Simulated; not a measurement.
# Mo₂N: single-point calculation (part 2 of 2)

The same run, continued: Mo₂N (slab, 18 atoms in the cell); DFT PBE, scalar-relativistic, plane waves, PAW, no spin polarisation; cutoff 420 eV, 8×8×1 k-mesh, Gaussian smearing of 0.1 eV. The structure derives from an entry of the Crystallography Open Database. It belongs to a series of runs on one base structure; here: (0 0 1) slab cut from the bulk.

### Output, continued
```
  k-point 1: bands = ["-53.9068", "-53.8709", "-53.8361", "-53.7947", "-53.7821", "-53.7599", "-53.7457", "-53.7426", "-53.6937", "-53.6843", "-53.4503", "-53.4503", "-28.4074", "-28.4009", "-28.3794", "-28.3222", "-28.3103", "-28.2888", "-28.2012", "-28.1933", "-28.1759", "-28.1169", "-28.0773", "-28.0552", "-28.0306", "-27.9953", "-27.9427", "-27.9271", "-27.8903", "-27.8767", "-27.8210", "-27.8119", "-27.8087", "-27.7639", "-27.7179", "-27.7116", "-27.6996", "-27.6603", "-27.6114", "-27.4730", "-27.4474", "-27.4420", "-27.4362", "-27.4113", "-27.3448", "-27.3286", "-27.2871", "-27.2856", "-9.4984", "-9.3564", "-9.1862", "-9.0617", "-8.2482", "-8.2474", "0.8840", "0.9536", "1.1939", "1.3511", "1.8004", "1.8019", "1.8917", "1.9127", "1.9550", "2.2937", "2.4847", "2.5512", "2.6724", "2.7987", "2.9758", "2.9922", "3.0446", "3.1825", "3.4358", "3.5150", "3.5248", "3.5312", "3.8135", "3.8528", "4.1259", "4.2900", "4.3280", "4.3429", "4.7210", "4.9769", "5.1491", "5.3198", "5.8407", "5.9451", "6.0643", "6.1316", "6.2469", "6.6536", "6.6545", "6.8124", "7.1183", "7.4012", "7.4390", "7.5454", "7.5954", "7.8199", "7.9743", "8.1330", "8.2053", "8.3032", "8.4183", "8.5699", "8.7024", "8.8110", "8.9853", "9.1925", "9.2310", "9.2936", "9.3010", "9.4048", "9.5339", "9.8568", "10.0574", "10.0589", "10.0703"]
  k-point 2: bands = ["-53.8894", "-53.8605", "-53.8309", "-53.7930", "-53.7814", "-53.7658", "-53.7589", "-53.7498", "-53.6951", "-53.6873", "-53.4525", "-53.4525", "-28.3791", "-28.3790", "-28.3698", "-28.3089", "-28.3065", "-28.2876", "-28.2409", "-28.2083", "-28.1545", "-28.1379", "-28.0958", "-28.0814", "-28.0429", "-28.0006", "-27.9423", "-27.9070", "-27.8750", "-27.8587", "-27.8307", "-27.8197", "-27.8109", "-27.8048", "-27.7099", "-27.7090", "-27.6659", "-27.6564", "-27.5911", "-27.4782", "-27.4667", "-27.4617", "-27.4208", "-27.4022", "-27.3613", "-27.3458", "-27.3095", "-27.3065", "-9.2419", "-9.1261", "-8.9508", "-8.8504", "-8.0233", "-8.0227", "0.5046", "0.6585", "0.8495", "0.9327", "1.0767", "1.2936", "1.5219", "1.6037", "1.6203", "1.6893", "2.1754", "2.2880", "2.4808", "2.6432", "2.6659", "2.8894", "3.0027", "3.1493", "3.4088", "3.5696", "3.6484", "3.7158", "3.9518", "3.9761", "4.3371", "4.5538", "4.5912", "4.6377", "4.8521", "5.1518", "5.4157", "5.5669", "5.6665", "5.9639", "6.0988", "6.3383", "6.3609", "6.5756", "6.6487", "6.9311", "7.1839", "7.3100", "7.3509", "7.6626", "7.7784", "7.9264", "8.0026", "8.1456", "8.1591", "8.1954", "8.3046", "8.4972", "8.7730", "8.7825", "9.0245", "9.0377", "9.0750", "9.1790", "9.1906", "9.3708", "9.6136", "9.7231", "9.7953", "9.8052", "9.8590"]
  k-point 24: bands = ["-53.8202", "-53.8202", "-53.8023", "-53.8023", "-53.7990", "-53.7990", "-53.7608", "-53.7608", "-53.7165", "-53.7165", "-53.4580", "-53.4580", "-28.6325", "-28.6325", "-28.6126", "-28.6126", "-28.3378", "-28.3378", "-28.1733", "-28.1733", "-28.1678", "-28.1678", "-28.0245", "-28.0245", "-28.0175", "-28.0175", "-27.8886", "-27.8886", "-27.8756", "-27.8756", "-27.8293", "-27.8293", "-27.7570", "-27.7570", "-27.5990", "-27.5990", "-27.5513", "-27.5513", "-27.4941", "-27.4941", "-27.4247", "-27.4247", "-27.4212", "-27.4212", "-27.3857", "-27.3857", "-27.2460", "-27.2460", "-7.9715", "-7.9715", "-7.9516", "-7.9516", "-6.9328", "-6.9328", "-0.7932", "-0.7932", "-0.6544", "-0.6544", "-0.3963", "-0.3963", "-0.2553", "-0.2553", "0.2722", "0.2722", "0.5858", "0.5858", "0.8660", "0.8660", "1.1008", "1.1008", "1.9722", "1.9722", "4.7109", "4.7109", "4.7329", "4.7329", "5.0626", "5.0626", "5.1089", "5.1089", "5.3396", "5.3396", "5.9139", "5.9139", "5.9334", "5.9334", "6.1557", "6.1557", "6.2052", "6.2052", "6.4320", "6.4320", "6.6952", "6.6952", "7.6745", "7.6745", "8.1755", "8.1755", "8.2060", "8.2060", "8.5174", "8.5174", "8.6387", "8.6387", "8.9550", "8.9550", "9.0445", "9.0445", "9.2325", "9.2325", "9.3722", "9.3722", "9.4135", "9.4135", "9.7096", "9.7096", "9.9051", "9.9051", "10.4421"]
```

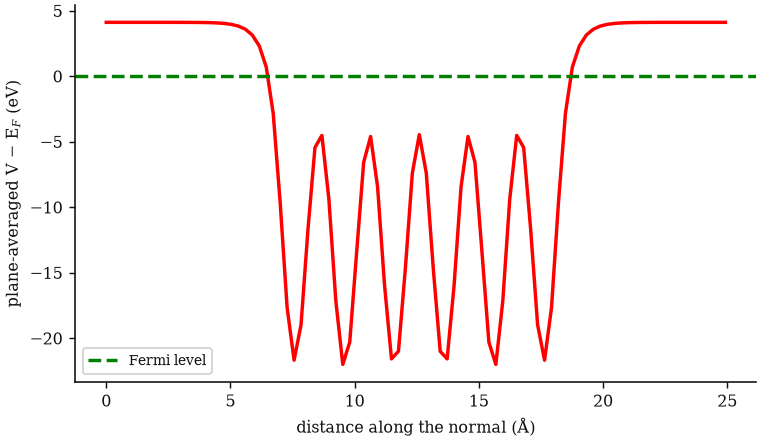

*Plane average of the electrostatic potential energy of an electron across the cell, from the Fermi level.*

The vacuum level lies 4.12 eV above the Fermi level.

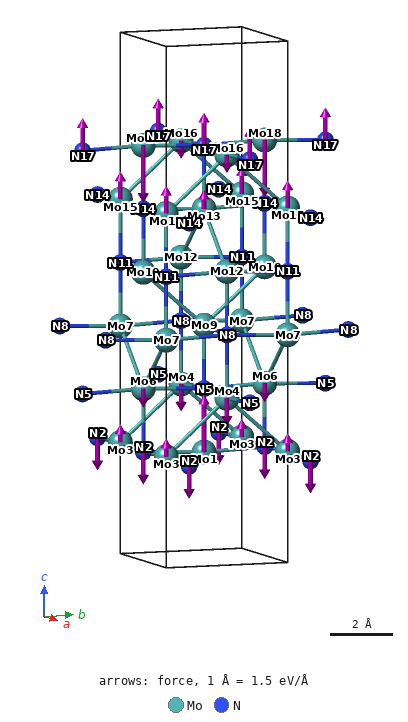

*Forces on the atoms as pink arrows (ball-and-stick view of the cell of the calculation, with the vacuum cut short, seen slightly off an axis; bonded neighbours outside the cell are drawn too; atoms are numbered from 1 in the order of the input); the smallest are left out.*

The largest act on Mo1, Mo18 (2.85 eV/Å); N2, N17 (1.61 eV/Å); Mo4, Mo15 (1.37 eV/Å); Mo6, Mo13 (0.95 eV/Å), among others. The geometry is not a stationary point of this energy.

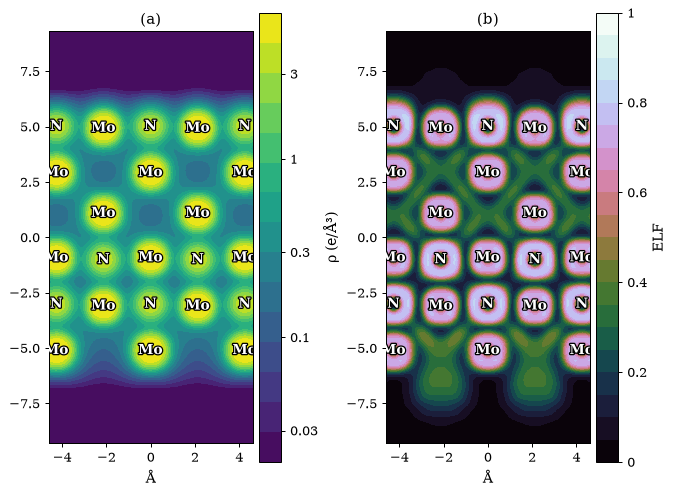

*(a) valence electron density; (b) ELF on the (010) plane of the calculation cell, a cut from vacuum to vacuum.*

Mo–N (2.09 Å): ρ at the midpoint is about 0.72 e/Å³; the ELF is about 0.20 at the midpoint; a polar contact without a shared pair, in a metal. Mo–Mo (2.81 Å): ρ at the midpoint is about 0.35 e/Å³; the ELF is about 0.35 at the midpoint; no localised pair between them. The density dies away to nearly zero in the vacuum. The strong features right at Mo lie inside the PAW spheres (semicore, d or f shells) and say nothing about bonding. The plotted fields are those of the smooth pseudo-waves, so they aren't physical inside the PAW spheres.

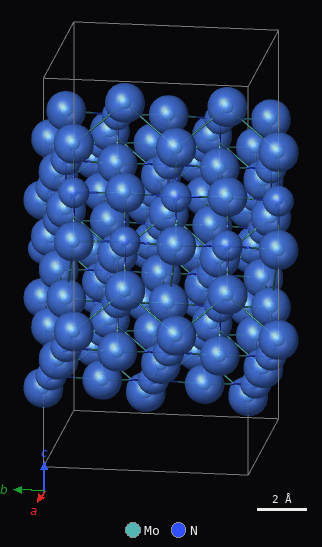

*Isosurface of the valence electron density at 1.5 e/Å³ (blue), seen at an oblique angle. Sticks mark near contacts.*

At this value the density breaks into separate islands; it holds about 60 % of the electrons treated as valence (semicore included). It is pinched off along the Mo–N (2.09 Å) and Mo–Mo (2.81 Å) contacts. On the grid the lowest density along these lines, outside the cores, is 0.7 e/Å³ (Mo–N, 2.09 Å) and 0.36 e/Å³ (Mo–Mo, 2.81 Å).

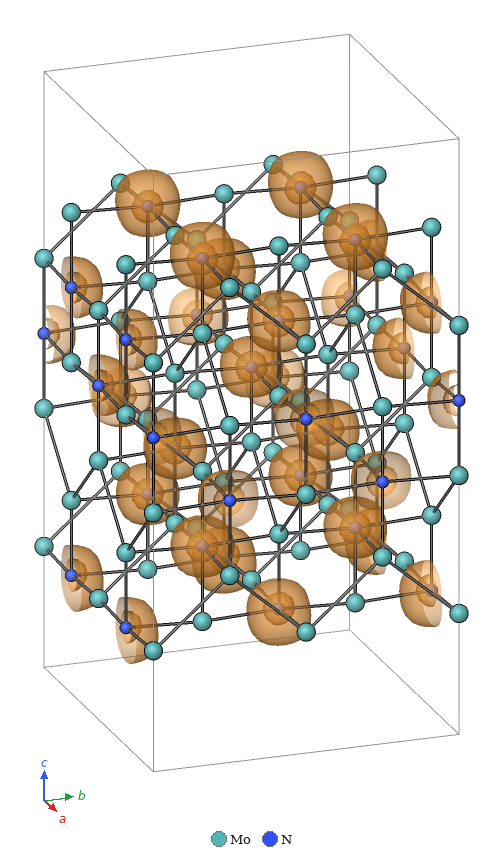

*Isosurface of the ELF at 0.65 (orange), seen at an oblique angle. Core shells and regions of very low density are left out. Sticks mark near contacts.*

Along the contacts the grid gives the following. Mo–N (2.09 Å): the ELF is about 0.20 at the midpoint; a polar contact without a shared pair, in a metal. Mo–Mo (2.81 Å): the ELF is about 0.40 at the midpoint; no localised pair between them.

This output came from the following input.

### Input file
```yaml
crystal:
  lattice:
    - [4.2534411091, 0.0, 0.0]
    - [0.0, 4.2534411091, 0.0]
    - [0.0, 0.0, 25.2082926408]
  atoms:
    - { symbol: Mo, position: [0.5, 0.5, 0.2975211414] }
    - { symbol: "N", position: [0.5, 0.0, 0.3009234929] }
    - { symbol: Mo, position: [0.0, 0.0, 0.3043258444] }
    - { symbol: Mo, position: [0.0, 0.5, 0.3771517443] }
    - { symbol: "N", position: [0.5, 0.5, 0.3805540957] }
    - { symbol: Mo, position: [0.5, 0.0, 0.3839564472] }
    - { symbol: Mo, position: [0.0, 0.0, 0.4567823471] }
    - { symbol: "N", position: [0.0, 0.5, 0.4601846986] }
    - { symbol: Mo, position: [0.5, 0.5, 0.4635870501] }
    - { symbol: Mo, position: [0.5, 0.0, 0.5364129499] }
    - { symbol: "N", position: [0.0, 0.0, 0.5398153014] }
    - { symbol: Mo, position: [0.0, 0.5, 0.5432176529] }
    - { symbol: Mo, position: [0.5, 0.5, 0.6160435528] }
    - { symbol: "N", position: [0.5, 0.0, 0.6194459043] }
    - { symbol: Mo, position: [0.0, 0.0, 0.6228482557] }
    - { symbol: Mo, position: [0.0, 0.5, 0.6956741556] }
    - { symbol: "N", position: [0.5, 0.5, 0.6990765071] }
    - { symbol: Mo, position: [0.5, 0.0, 0.7024788586] }
basis:
  ecutwfc: 420
kpoints:
  mp_grid: { grid: [8, 8, 1] }
hamiltonian:
  xc: pbe
scf:
  occupations: { method: gaussian, width: 0.1 }
output:
  forces: true
  stress: true
  eigenvalues: true
  write_density: true
  write_potential: true
  elf: true
  volumetric_format: npy
efield:
  axis: 3
  dipole_correction: true
  ramp_width: 0.04
```

Launched with:
```bash
dft run input.yaml --threads 2 --pin off --max-ram 5120MiB --backend cpu --events-out ev --progress --plain --runs-dir out
```

### Summary

| quantity | value |
| --- | --- |
| outcome | converged |
| electrons treated | 198 |
| free energy | −61776.0961 eV |
| work function, top face | 4.12 eV |
| work function, bottom face | 4.12 eV |
| Fermi energy | 7.782 eV |
| gap on the k-point mesh | none (metallic) |
| work function (upper face) | 4.12 eV |
| largest force (length of the vector) | 2.848 eV/Å |
| hardware | 2 threads of AMD EPYC (Zen 3), 24 GiB of memory available, shared host |
| wall time | 92 s (CPU time 3.1 min) |
| peak memory | 1.5 GiB |

The program warns: the exchange-correlation potential is rough where the density is thin.
